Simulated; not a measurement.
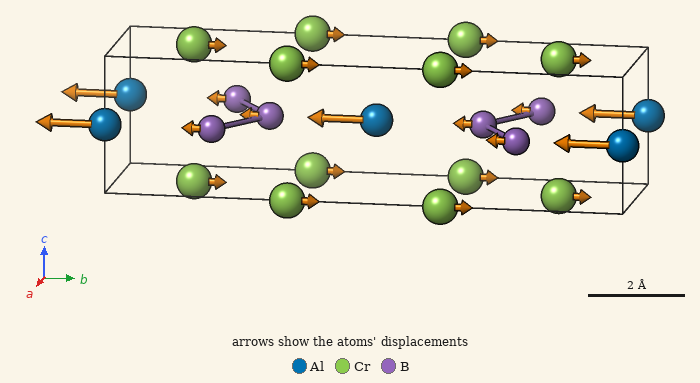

One vibrational mode of a crystal of AlCr₂B₂ at the zone centre. The orange arrows are the displacements of the atoms (eigenvector over the root of the mass), of arbitrary overall length and sign. A ball-and-stick model of the conventional cell (2 times the calculation's cell), seen slightly off an axis. Lengths and directions refer to the drawn axes. Only the shorter bonds are drawn.

Theory: DFT PBE, scalar-relativistic, plane waves, PAW.

Input
```yaml
crystal:
  lattice:
    - [1.4613335084, -5.520211376, 0.0]
    - [1.4613335084, 5.520211376, 0.0]
    - [0.0, 0.0, 2.9398503144]
  atoms:
    - { symbol: Al, position: [0.0, 0.0, 0.5] }
    - { symbol: Cr, position: [0.3521420815, 0.6478579185, 0.0] }
    - { symbol: Cr, position: [0.6478579185, 0.3521420815, 0.0] }
    - { symbol: B, position: [0.2059668696, 0.7940331304, 0.5] }
    - { symbol: B, position: [0.7940331304, 0.2059668696, 0.5] }
basis:
  ecutwfc: 420
kpoints:
  mp_grid: { grid: [14, 14, 12] }
hamiltonian:
  xc: pbe
scf:
  occupations: { method: fermi_dirac, width: 0.15 }
output:
  eigenvalues: true
phonons:
  method: dfpt
  eigenvectors: true
```

Launched with:
```bash
dft run input.yaml --threads 1 --pin off --max-ram 2560MiB --backend cpu --events-out ev --progress --plain --runs-dir out
```

The frequencies depend somewhat on the k-mesh and the smearing.

### Give the symmetry, activity and frequency of this mode.

This is the B₂u mode at 11.4 THz, optical level 6 of 12, counted from below, infrared-active by symmetry. The Al and B sublattices move against the Cr sublattice, along b; the kinetic energy is shared as Al 66 %, Cr 28 %, B 6 %. The crystal is a metal, so free carriers screen the infrared response.

Timing: the PBE phonon run behind this needed 12 min of wall time on one thread of Intel Xeon Platinum 8259CL (Skylake/Cascade Lake), with a peak memory of 1.7 GiB. The host was shared, and the program was a development build.
